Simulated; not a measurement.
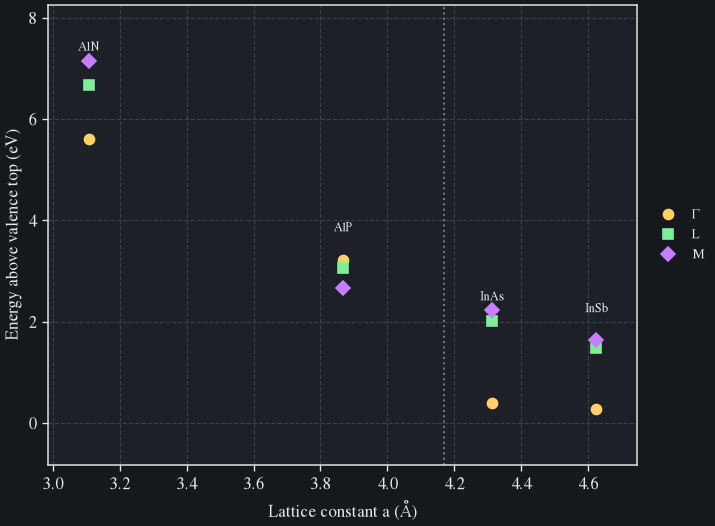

Lowest conduction level at each named k point, counted from the valence-band top at Γ, for five wurtzite crystals against the lattice constant, each in a cell relaxed with r2SCAN. All by the program with HSE06, without spin-orbit coupling, no moments; potentials: built-in PAW set.

| compound | a (Å) | k mesh | Γ (eV) | L (eV) | M (eV) |
| --- | --- | --- | --- | --- | --- |
| AlN | 3.107 | 6×6×4 | 5.60 | 6.67 | 7.16 |
| AlP | 3.867 | 6×6×4 | 3.23 | 3.06 | 2.67 |
| InAs | 4.312 | 6×6×4 | 0.40 | 2.01 | 2.22 |
| InSb | 4.625 | 6×6×2 | 0.27 | 1.47 | 1.63 |

**InP (a = 4.170 Å, dotted line) is left out. Estimate its value at Γ.**

A straight line through the other values at Γ gives 1.64 eV. The run gives 1.42 eV at Γ, 2.45 eV at L and 2.53 eV at M, so the line misses by 0.23 eV: a straight line in the lattice constant doesn't capture this level.

**With the valence top at Γ, which of these have their lowest conduction level there too?**

AlN, InP, InAs and InSb (direct among these points); AlP has it at M.

The PAW data sets were made with another functional. Spin-orbit coupling is left out, which matters for Sb, In and As. AlP and InSb: the k mesh is thin for exact exchange. The usual form of AlP is zincblende. The usual form of InP is zincblende. The usual form of InAs is zincblende. The usual form of InSb is zincblende.

Timing: 5 timed runs behind this (HSE06 single point; inputs of 4 atoms) took 14 s to 5.5 min of wall time each (median 90 s), on 2 to 4 threads of various AMD EPYC and Arm Neoverse processors (where recorded). Launch command of the longest: `dft run input.yaml --threads 4 --pin off --max-ram 4608MiB --backend cpu --events-out ev --progress --plain --runs-dir out`. Some hosts were shared with other jobs. The program was a development build.
